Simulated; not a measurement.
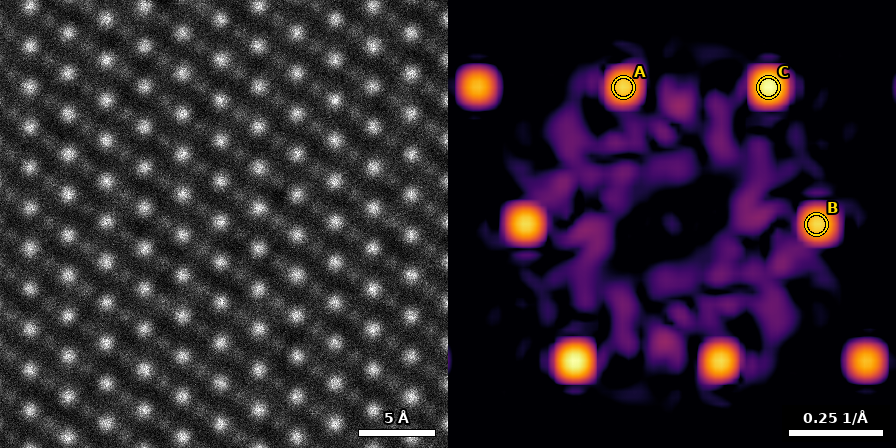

Integrated-DPC-like image of a crystal. Simulated as the projected potential of neutral atoms (B = 0.5 Å²) blurred by a 0.60 Å probe, the thin-sample limit of integrated differential phase contrast. Shot noise and the speckle of an amorphous layer were added.

The right panel is the modulus of the image's Fourier transform on a logarithmic scale.

**Which lattice spacings do the marked spots stand for, and what angle do A and B enclose?**

A: 2.6 Å, B: 2.6 Å, C: 2.2 Å; A and B enclose about 109°.

The crystal is NbN (Fm-3m, No. 225) along [110]; the spots are (1 -1 1), (-1 1 1) and (002). Structure: the geometry relaxed with DFT, PAW plane waves, pbe.

Time and hardware: the run behind this (2 atoms in its input) took 7.9 s of wall time on 2 threads of Arm Neoverse V2. The host was shared, and the program was a development build.
